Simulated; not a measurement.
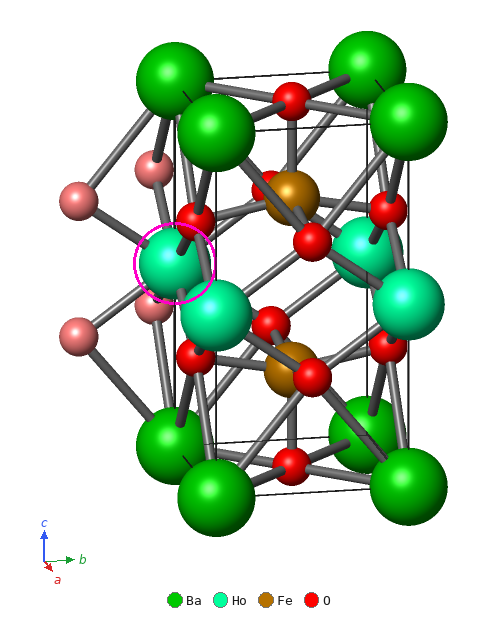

An orthographic ball-and-stick view of the structure, slightly off an axis. The lines enclose the conventional unit cell; boundary atoms appear with their images. The neighbours of the ringed atom that lie outside the box are added in fainter colours.

The cell measures a = 3.926 Å, b = 3.926 Å, c = 7.562 Å, α = 90.00°, β = 90.00°, γ = 90.00°.

Q: Read off the composition.

A: BaHoFe$_{2}$O$_{5}$. The cell holds 1 Ba, 1 Ho, 2 Fe, 5 O, counting shared atoms by their share.

Q: Describe the circled atom and its bonds.

A: It is the only holmium atom in the cell, bonded to eight O in a cubic arrangement at about 2.4 Å.

Q: Determine the space group.

A: P4/mmm (No. 123), with Ba on 1a, Ho on 1b, Fe on 2h, O on 1c and O on 4i.

Q: Is the bonded network molecular, chain-like, layered or three-dimensional?

A: The bonds build a three-dimensional framework.

The cell started as a structure as deposited in the Crystallography Open Database. Earlier steps of the study may have refined or changed the cell and positions. It went into a calculation with the program.

At this level of theory the cell isn't at rest (stretched, at -14 GPa), so its distances can differ from those at equilibrium, the more so the softer the solid.

The run behind this (9 atoms in its input) took 4.8 min (wall time) on 4 threads of Arm Neoverse V1, with a peak memory of 1.1 GiB. The command was `dft run input.yaml --threads 4 --pin off --max-ram 16384MiB --backend cpu --events-out ev --progress --plain --runs-dir out`. The host was shared, and the program was a development build.
